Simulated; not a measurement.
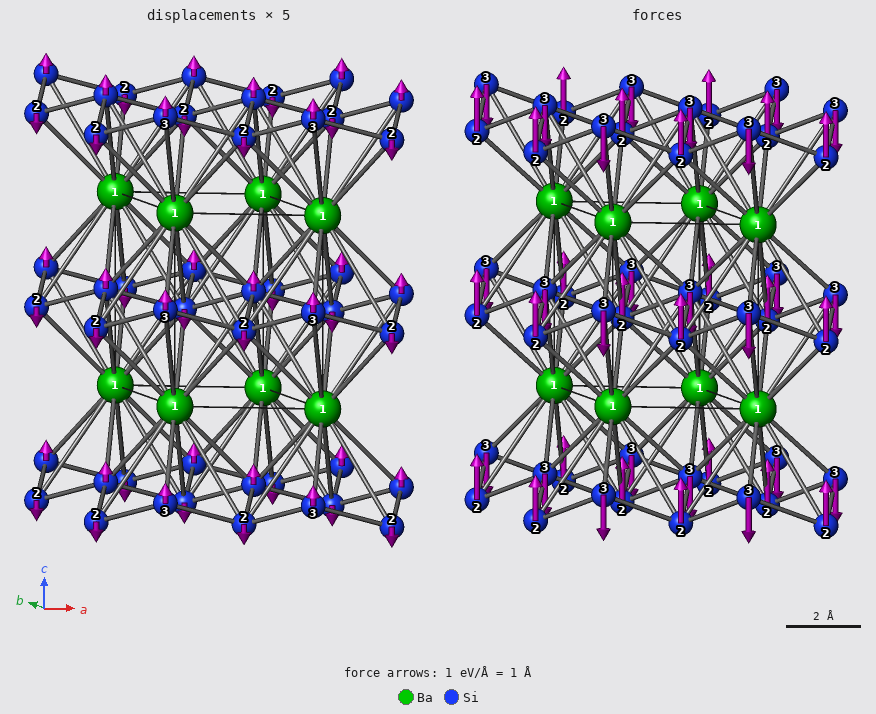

Left: a symmetric starting cell of BaSi₂, with purple arrows for the displacements applied to it (without the part that the change of the cell carries along). Right: the displaced structure with the computed forces. Besides, the cell is strained by −4.8 % along c and −1.8 % across it (volume −8.1 %). Style: ball-and-stick. Shown: the cell of the calculation, slightly off an axis.

These are results of an electronic-structure code, DFT PBE, scalar-relativistic, plane waves, PAW, not measurements. Settings: plane-wave cutoff 420 eV; k-point mesh 12 × 12 × 8; occupations gaussian; smearing width 0.1 eV; no spin polarisation.

**Describe the distortion and the response.**

The Si atoms are displaced by 0.12 Å relative to the cell: Si2 0.12 Å along −c. No relaxation follows. The starting cell wasn't computed here and needn't be at equilibrium, so the pressure needn't be due to the change alone. The pressure is 7.2 GPa (not all of it need come from the change, since the unchanged cell can be under pressure at this level too). The principal stresses (compression positive) are 7.9 GPa along c and 6.8 GPa across it. The largest forces, 1.3 eV/Å, act on Si2 and Si3; on Si2 it points along +c. The forces point straight back along the displacements (cosine −1.00). Among the bonded contacts that change: Ba–Si 3.280 → 3.095 Å, Ba–Si 3.824 → 3.777 Å, Si–Si 2.446 → 2.474 Å. The space group stays P-3m1 (No. 164).

Time and hardware: the PBE single point behind this (3 atoms in its input) took 26 s (wall time) on one thread (processor not recorded). Command: `dft run input.yaml --threads 1 --pin off --max-ram 1331MiB --backend cpu --events-out ev --progress --plain --runs-dir out`. The program was a development build.
